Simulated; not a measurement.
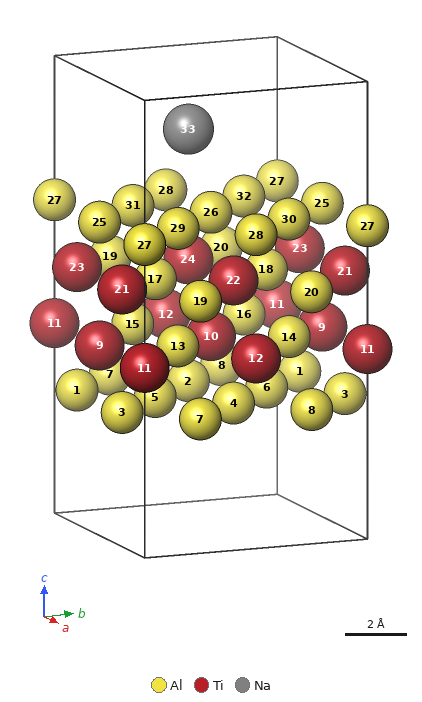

Figure 1. The input geometry (spheres-only view of the cell of the calculation, with the vacuum cut short, seen slightly off an axis; atoms are numbered from 1 in the order of the input). An atom can appear more than once, as a periodic image.

**Nudged elastic band, with input and output: NaTi8Al24 (part 1 of 4)**

System: NaTi8Al24 (slab, 33 atoms in the cell).
Method: DFT PBE, scalar-relativistic, plane waves, PAW, no spin polarisation.

The structure derives from an entry of the Crystallography Open Database. The input holds or restrains some coordinates. It belongs to a series of runs on one base structure; here: climbing-image band for a hop of Na. Figures and captions count atoms from 1; the log counts them from 0 in places.

What the program printed:
```
Warning: neb: disabling space-group detection — the band's intermediate images generally break the endpoint symmetry, so no spatial operation reduces the k-mesh or symmetrises the density, except that a semilocal band can use its path's symmetry ahead of convergence; time reversal is kept, so that k and −k are solved as one point where they differ and the mesh holds both, and exact exchange and, on two spinor components, a DFT+U term hold to it where the run has them: on two components no moment then forms, and a state that bears one, which a typed moment (crystal.atoms[].spin; refused beside efield: under a hybrid functional) reaches, can lie lower, under hf by electronvolts; crystal.symmetry.detect: false (a key that needs symmetry detection or time reversal refuses this as the deck is read) with time_reversal: false beside it drops time reversal too
Engine: dft, x86_64-unknown-linux-gnu
Pseudopotentials: kind: paw
Pseudopotential: Al, paw, valence charge 3, recommended cutoff 420 eV (normal), Al.paw
Pseudopotential: Ti, paw, valence charge 12, recommended cutoff 420 eV (normal), Ti.paw
Pseudopotential: Na, paw, valence charge 9, recommended cutoff 420 eV (normal), Na.paw
Functional definition: PBE
  parameter kappa = 0.804
  parameter beta = 0.06672455060314922
  exchange = pbe_x(kappa = kappa, mu = beta*pi^2/3)
  correlation = pbe_c(beta = beta)
NEB image 0
Crystal: 33 atoms, lattice volume = 1581.068 Å³
Basis set: ecut = 420 eV, 30887 PW (Γ), exchange–correlation on 108×108×360 points (8 copies of the dense FFT grid, shifted against one another)
Bands: 122, of which v1, the nominal top of the filled ones, is band 89 counted from 1 (88 counted from 0)
Symmetry: 1 space group operations
k-points: 10 of 16 (time reversal used)
Non-local potential: Al, projectors of the file, l = 0: 2, l = 1: 2, l = 2: 1
Non-local potential: Ti, projectors of the file, l = 0: 3, l = 1: 2, l = 2: 3, l = 3: 1
Non-local potential: Na, projectors of the file, l = 0: 3, l = 1: 2, l = 2: 1
PAW form: soft (Blöchl's): semilocal exchange-correlation on the pseudo side does not see the compensation charge
PAW one-centre angular grid: Al, 110 points (default); XC on 64 Gauss nodes
PAW one-centre angular grid: Ti, 590 points (default); XC on 64 Gauss nodes
PAW one-centre angular grid: Na, 110 points (default); XC on 64 Gauss nodes
Initial density: superposition of atomic densities (neutral atoms: chi_scale 0, normalization atom), corrected by the library's trained network
Initial wavefunctions: pseudopotential atomic-orbital guess
Functional: x = pbe(κ = 0.804, μ = 0.2195149727645171), c = pbe(β = 0.06672455060314922)
SCF iter   1: F=—  HF=-34384.601590 eV  |F-HF|=—  |Δ(HF+E_count)|=         —  Δρ=2.39e-3  dr2=6.57e-1  ethr=1.77e-3  p=0.452 e·Å  D=5.17e-2 V/Å  ΔV_dip=-1.30 eV  dr2_dipole=2.79e-1  V_vac-E_F(+/−)=2.89/4.19 eV  ⟨swp⟩=11.6  Hψ=6680  notcnv=0
efield: sawtooth ramp at fractional position 0.9894 (set: `efield.ramp_position`, or a place that a band, a saddle search or an elastic batch's reference lends), width 0.0400; the density the first Hamiltonian is built on has a dipole p = 0.452 e·Å; the dipole correction subtracts the counter field D = 5.17e-2 V/Å, which shifts the + side's vacuum level by -1.30 eV against the − side's; the planar-averaged density in the ramp window peaks in size at 1.3e-5 e/Å³
preconditioner: auto → LDOS  [metal: Δε(μ)=0.034 eV  Ē_g=4.608 eV  σ=0.100 eV  W_gap=0.19  n_scr=194 (ndim 8)  ℏωp=9.6 eV  f_vac=0.558  D(μ)=16.93/eV (n_scr^D=74)  β→1.0]
SCF iter   2: F=—  HF=-34384.586887 eV  |F-HF|=—  |Δ(HF+E_count)|=   1.47e-2  Δρ=7.62e-4  dr2=1.63e-2  ethr=3.71e-4  p=0.550 e·Å  D=6.29e-2 V/Å  ΔV_dip=-1.58 eV  dr2_dipole=2.21e-5  V_vac-E_F(+/−)=2.73/4.30 eV  ⟨swp⟩=2.3  Hψ=1734  notcnv=0  defer=198
SCF iter   3: F=—  HF=-34384.586862 eV  |F-HF|=—  |Δ(HF+E_count)|=   2.51e-5  Δρ=3.48e-4  dr2=2.65e-3  ethr=9.21e-6  p=0.563 e·Å  D=6.45e-2 V/Å  ΔV_dip=-1.62 eV  dr2_dipole=1.67e-4  V_vac-E_F(+/−)=2.71/4.32 eV  ⟨swp⟩=2.9  Hψ=1918  notcnv=0  defer=198
SCF iter   4: F=—  HF=-34384.586547 eV  |F-HF|=—  |Δ(HF+E_count)|=   3.15e-4  Δρ=7.41e-5  dr2=1.36e-4  ethr=1.50e-6  p=0.569 e·Å  D=6.51e-2 V/Å  ΔV_dip=-1.63 eV  dr2_dipole=1.17e-5  V_vac-E_F(+/−)=2.70/4.33 eV  ⟨swp⟩=2.6  Hψ=1821  notcnv=0  defer=198
SCF iter   5: F=—  HF=-34384.586574 eV  |F-HF|=—  |Δ(HF+E_count)|=   2.69e-5  Δρ=2.75e-5  dr2=2.64e-5  ethr=7.69e-8  p=0.571 e·Å  D=6.53e-2 V/Å  ΔV_dip=-1.64 eV  dr2_dipole=4.91e-7  V_vac-E_F(+/−)=2.69/4.33 eV  ⟨swp⟩=2.5  Hψ=1839  notcnv=0  defer=198
SCF iter   6: F=—  HF=-34384.587525 eV  |F-HF|=—  |Δ(HF+E_count)|=   9.52e-4  Δρ=7.46e-6  dr2=1.52e-6  ethr=1.49e-8  p=0.572 e·Å  D=6.54e-2 V/Å  ΔV_dip=-1.64 eV  dr2_dipole=9.55e-8  V_vac-E_F(+/−)=2.69/4.33 eV  ⟨swp⟩=2.3  Hψ=1775  notcnv=0  defer=158
SCF iter   7: F=—  HF=-34384.587526 eV  |F-HF|=—  |Δ(HF+E_count)|=   5.09e-7  Δρ=2.16e-6  dr2=1.36e-7  ethr=8.58e-10  p=0.572 e·Å  D=6.54e-2 V/Å  ΔV_dip=-1.64 eV  dr2_dipole=4.75e-10  V_vac-E_F(+/−)=2.69/4.33 eV  ⟨swp⟩=3.1  Hψ=2003  notcnv=0  defer=137
SCF iter   8: F=-34384.587526 eV  HF=-34384.587526 eV  |F-HF|=1.49e-8  |Δ(HF+E_count)|=   7.21e-8  Δρ=5.47e-7  dr2=1.40e-8  ethr=5.65e-11  p=0.572 e·Å  D=6.54e-2 V/Å  ΔV_dip=-1.64 eV  dr2_dipole=4.24e-10  V_vac-E_F(+/−)=2.69/4.33 eV  ⟨swp⟩=5.1  Hψ=3660  notcnv=0
SCF 1 converged in 8 iterations: F = -34384.587526 eV  dr2 = 1.40e-8
  greatest PAW one-centre occupation: 0.999 electrons in one spin orbital (limit 2), on the Na atom at site 32 (counted from 0), in its partial waves of l = 0
NSCF: frozen V_eff on 10 k-points
NEB image 6
SCF iter   1: F=—  HF=-34384.601937 eV  |F-HF|=—  |Δ(HF+E_count)|=         —  Δρ=2.39e-3  dr2=6.64e-1  ethr=1.77e-3  p=0.449 e·Å  D=5.14e-2 V/Å  ΔV_dip=-1.29 eV  dr2_dipole=2.82e-1  V_vac-E_F(+/−)=2.90/4.19 eV  ⟨swp⟩=11.7  Hψ=6727  notcnv=0
efield: sawtooth ramp at fractional position 0.9894 (set: `efield.ramp_position`, or a place that a band, a saddle search or an elastic batch's reference lends), width 0.0400; the density the first Hamiltonian is built on has a dipole p = 0.449 e·Å; the dipole correction subtracts the counter field D = 5.14e-2 V/Å, which shifts the + side's vacuum level by -1.29 eV against the − side's; the planar-averaged density in the ramp window peaks in size at 1.3e-5 e/Å³
preconditioner: auto → LDOS  [metal: Δε(μ)=0.035 eV  Ē_g=4.609 eV  σ=0.100 eV  W_gap=0.19  n_scr=194 (ndim 8)  ℏωp=9.6 eV  f_vac=0.558  D(μ)=16.90/eV (n_scr^D=74)  β→1.0]
SCF iter   2: F=—  HF=-34384.585547 eV  |F-HF|=—  |Δ(HF+E_count)|=   1.64e-2  Δρ=7.19e-4  dr2=1.41e-2  ethr=3.75e-4  p=0.547 e·Å  D=6.26e-2 V/Å  ΔV_dip=-1.57 eV  dr2_dipole=2.43e-6  V_vac-E_F(+/−)=2.73/4.30 eV  ⟨swp⟩=2.0  Hψ=1598  notcnv=0  defer=196
SCF iter   3: F=—  HF=-34384.586403 eV  |F-HF|=—  |Δ(HF+E_count)|=   8.55e-4  Δρ=2.68e-4  dr2=1.40e-3  ethr=7.98e-6  p=0.561 e·Å  D=6.42e-2 V/Å  ΔV_dip=-1.61 eV  dr2_dipole=7.80e-5  V_vac-E_F(+/−)=2.71/4.32 eV  ⟨swp⟩=3.3  Hψ=2245  notcnv=0  defer=196
SCF iter   4: F=—  HF=-34384.586370 eV  |F-HF|=—  |Δ(HF+E_count)|=   3.25e-5  Δρ=8.20e-5  dr2=1.48e-4  ethr=7.91e-7  p=0.567 e·Å  D=6.48e-2 V/Å  ΔV_dip=-1.63 eV  dr2_dipole=7.54e-7  V_vac-E_F(+/−)=2.70/4.33 eV  ⟨swp⟩=2.2  Hψ=1797  notcnv=0  defer=196
SCF iter   5: F=—  HF=-34384.586396 eV  |F-HF|=—  |Δ(HF+E_count)|=   2.57e-5  Δρ=2.71e-5  dr2=2.36e-5  ethr=8.35e-8  p=0.568 e·Å  D=6.50e-2 V/Å  ΔV_dip=-1.63 eV  dr2_dipole=2.00e-7  V_vac-E_F(+/−)=2.70/4.33 eV  ⟨swp⟩=2.5  Hψ=1838  notcnv=0  defer=196
SCF iter   6: F=—  HF=-34384.587323 eV  |F-HF|=—  |Δ(HF+E_count)|=   9.27e-4  Δρ=8.37e-6  dr2=1.93e-6  ethr=1.34e-8  p=0.569 e·Å  D=6.51e-2 V/Å  ΔV_dip=-1.63 eV  dr2_dipole=1.84e-7  V_vac-E_F(+/−)=2.70/4.33 eV  ⟨swp⟩=2.2  Hψ=1792  notcnv=0  defer=182
SCF iter   7: F=—  HF=-34384.587324 eV  |F-HF|=—  |Δ(HF+E_count)|=   4.13e-7  Δρ=2.23e-6  dr2=1.52e-7  ethr=1.09e-9  p=0.569 e·Å  D=6.51e-2 V/Å  ΔV_dip=-1.63 eV  dr2_dipole=3.65e-9  V_vac-E_F(+/−)=2.70/4.33 eV  ⟨swp⟩=3.4  Hψ=2247  notcnv=0  defer=182
SCF iter   8: F=-34384.587324 eV  HF=-34384.587324 eV  |F-HF|=1.59e-8  |Δ(HF+E_count)|=   7.81e-8  Δρ=5.65e-7  dr2=1.54e-8  ethr=5.65e-11  p=0.569 e·Å  D=6.51e-2 V/Å  ΔV_dip=-1.63 eV  dr2_dipole=3.58e-10  V_vac-E_F(+/−)=2.70/4.33 eV  ⟨swp⟩=5.1  Hψ=3643  notcnv=0
SCF 2 converged in 8 iterations: F = -34384.587324 eV  dr2 = 1.54e-8
[... from here on the iterations of each SCF are left out, up to the last one ...]
NSCF: frozen V_eff on 10 k-points
NEB end point (image 0): max|allowed force component| = 2.549e-3 eV/Å (the criterion of neb.relax_end_points is 1.000e-2)
NEB end point (image 6): max|allowed force component| = 1.835e-2 eV/Å (the criterion of neb.relax_end_points is 1.000e-2)
NEB image 1
efield: sawtooth ramp at fractional position 0.9894 (set: `efield.ramp_position`, or a place that a band, a saddle search or an elastic batch's reference lends), width 0.0400; the density the first Hamiltonian is built on has a dipole p = 0.484 e·Å; the dipole correction subtracts the counter field D = 5.54e-2 V/Å, which shifts the + side's vacuum level by -1.39 eV against the − side's; the planar-averaged density in the ramp window peaks in size at 1.3e-5 e/Å³
preconditioner: auto → LDOS  [metal: Δε(μ)=0.029 eV  Ē_g=4.605 eV  σ=0.100 eV  W_gap=0.16  n_scr=194 (ndim 8)  ℏωp=9.6 eV  f_vac=0.558  D(μ)=17.13/eV (n_scr^D=74)  β→1.0]
SCF 3 converged in 8 iterations: F = -34384.483202 eV  dr2 = 1.46e-8
NEB image 2
efield: sawtooth ramp at fractional position 0.9894 (set: `efield.ramp_position`, or a place that a band, a saddle search or an elastic batch's reference lends), width 0.0400; the density the first Hamiltonian is built on has a dipole p = 0.496 e·Å; the dipole correction subtracts the counter field D = 5.68e-2 V/Å, which shifts the + side's vacuum level by -1.42 eV against the − side's; the planar-averaged density in the ramp window peaks in size at 1.3e-5 e/Å³
preconditioner: auto → LDOS  [metal: Δε(μ)=0.025 eV  Ē_g=4.602 eV  σ=0.100 eV  W_gap=0.14  n_scr=194 (ndim 8)  ℏωp=9.6 eV  f_vac=0.559  D(μ)=17.32/eV (n_scr^D=74)  β→1.0]
SCF 4 converged in 8 iterations: F = -34384.233799 eV  dr2 = 1.15e-8
NEB image 3
efield: sawtooth ramp at fractional position 0.9894 (set: `efield.ramp_position`, or a place that a band, a saddle search or an elastic batch's reference lends), width 0.0400; the density the first Hamiltonian is built on has a dipole p = 0.517 e·Å; the dipole correction subtracts the counter field D = 5.92e-2 V/Å, which shifts the + side's vacuum level by -1.48 eV against the − side's; the planar-averaged density in the ramp window peaks in size at 1.3e-5 e/Å³
preconditioner: auto → LDOS  [metal: Δε(μ)=0.035 eV  Ē_g=4.600 eV  σ=0.100 eV  W_gap=0.20  n_scr=194 (ndim 8)  ℏωp=9.6 eV  f_vac=0.559  D(μ)=17.42/eV (n_scr^D=74)  β→1.0]
SCF 5 converged in 8 iterations: F = -34384.086317 eV  dr2 = 1.19e-8
NEB image 4
efield: sawtooth ramp at fractional position 0.9894 (set: `efield.ramp_position`, or a place that a band, a saddle search or an elastic batch's reference lends), width 0.0400; the density the first Hamiltonian is built on has a dipole p = 0.496 e·Å; the dipole correction subtracts the counter field D = 5.67e-2 V/Å, which shifts the + side's vacuum level by -1.42 eV against the − side's; the planar-averaged density in the ramp window peaks in size at 1.3e-5 e/Å³
preconditioner: auto → LDOS  [metal: Δε(μ)=0.024 eV  Ē_g=4.602 eV  σ=0.100 eV  W_gap=0.14  n_scr=194 (ndim 8)  ℏωp=9.6 eV  f_vac=0.559  D(μ)=17.31/eV (n_scr^D=74)  β→1.0]
SCF 6 converged in 8 iterations: F = -34384.231939 eV  dr2 = 1.28e-8
NEB image 5
efield: sawtooth ramp at fractional position 0.9894 (set: `efield.ramp_position`, or a place that a band, a saddle search or an elastic batch's reference lends), width 0.0400; the density the first Hamiltonian is built on has a dipole p = 0.482 e·Å; the dipole correction subtracts the counter field D = 5.52e-2 V/Å, which shifts the + side's vacuum level by -1.38 eV against the − side's; the planar-averaged density in the ramp window peaks in size at 1.3e-5 e/Å³
preconditioner: auto → LDOS  [metal: Δε(μ)=0.030 eV  Ē_g=4.606 eV  σ=0.100 eV  W_gap=0.17  n_scr=194 (ndim 8)  ℏωp=9.6 eV  f_vac=0.559  D(μ)=17.11/eV (n_scr^D=74)  β→1.0]
SCF 7 converged in 8 iterations: F = -34384.482192 eV  dr2 = 1.43e-8
NEB iter   1: max|band force component| = 1.814e0 eV/Å  barrier→ = 0.5012 eV  barrier← = 0.5010 eV  Δτ_max = 0.1188 Å  (56 SCF iters)
NEB image 1
Initial density: handed on by an earlier stage of this run
Initial wavefunctions: those handed on with the density
efield: sawtooth ramp at fractional position 0.9894 (set: `efield.ramp_position`, or a place that a band, a saddle search or an elastic batch's reference lends), width 0.0400; the density the first Hamiltonian is built on has a dipole p = 0.579 e·Å; the dipole correction subtracts the counter field D = 6.63e-2 V/Å, which shifts the + side's vacuum level by -1.66 eV against the − side's; the planar-averaged density in the ramp window peaks in size at 1.0e-6 e/Å³
preconditioner: auto → LDOS  [metal: Δε(μ)=0.026 eV  Ē_g=4.575 eV  σ=0.100 eV  W_gap=0.15  n_scr=194 (ndim 8)  ℏωp=9.6 eV  f_vac=0.556  D(μ)=17.56/eV (n_scr^D=74)  β→1.0]
SCF 8 converged in 7 iterations: F = -34384.513974 eV  dr2 = 1.31e-8
NEB image 2
efield: sawtooth ramp at fractional position 0.9894 (set: `efield.ramp_position`, or a place that a band, a saddle search or an elastic batch's reference lends), width 0.0400; the density the first Hamiltonian is built on has a dipole p = 0.596 e·Å; the dipole correction subtracts the counter field D = 6.82e-2 V/Å, which shifts the + side's vacuum level by -1.71 eV against the − side's; the planar-averaged density in the ramp window peaks in size at 1.2e-6 e/Å³
preconditioner: auto → LDOS  [metal: Δε(μ)=0.023 eV  Ē_g=4.572 eV  σ=0.100 eV  W_gap=0.13  n_scr=194 (ndim 8)  ℏωp=9.6 eV  f_vac=0.556  D(μ)=17.54/eV (n_scr^D=74)  β→1.0]
SCF 9 converged in 7 iterations: F = -34384.374080 eV  dr2 = 1.92e-8
NEB image 3
efield: sawtooth ramp at fractional position 0.9894 (set: `efield.ramp_position`, or a place that a band, a saddle search or an elastic batch's reference lends), width 0.0400; the density the first Hamiltonian is built on has a dipole p = 0.604 e·Å; the dipole correction subtracts the counter field D = 6.91e-2 V/Å, which shifts the + side's vacuum level by -1.73 eV against the − side's; the planar-averaged density in the ramp window peaks in size at 1.2e-6 e/Å³
preconditioner: auto → LDOS  [metal: Δε(μ)=0.027 eV  Ē_g=4.569 eV  σ=0.100 eV  W_gap=0.15  n_scr=194 (ndim 8)  ℏωp=9.6 eV  f_vac=0.556  D(μ)=17.57/eV (n_scr^D=74)  β→1.0]
SCF 10 converged in 7 iterations: F = -34384.309609 eV  dr2 = 1.42e-8
```

The PBE path search behind this (33 atoms in its input) took 4.9 min of wall time on 4 threads of AMD EPYC 9R45 (Zen 5), with a peak memory of 7.6 GiB. The command was `dft run input.yaml --threads 4 --pin off --max-ram 10240MiB --backend cpu --events-out ev --progress --plain --runs-dir out`. The host was shared, and the program was a development build.
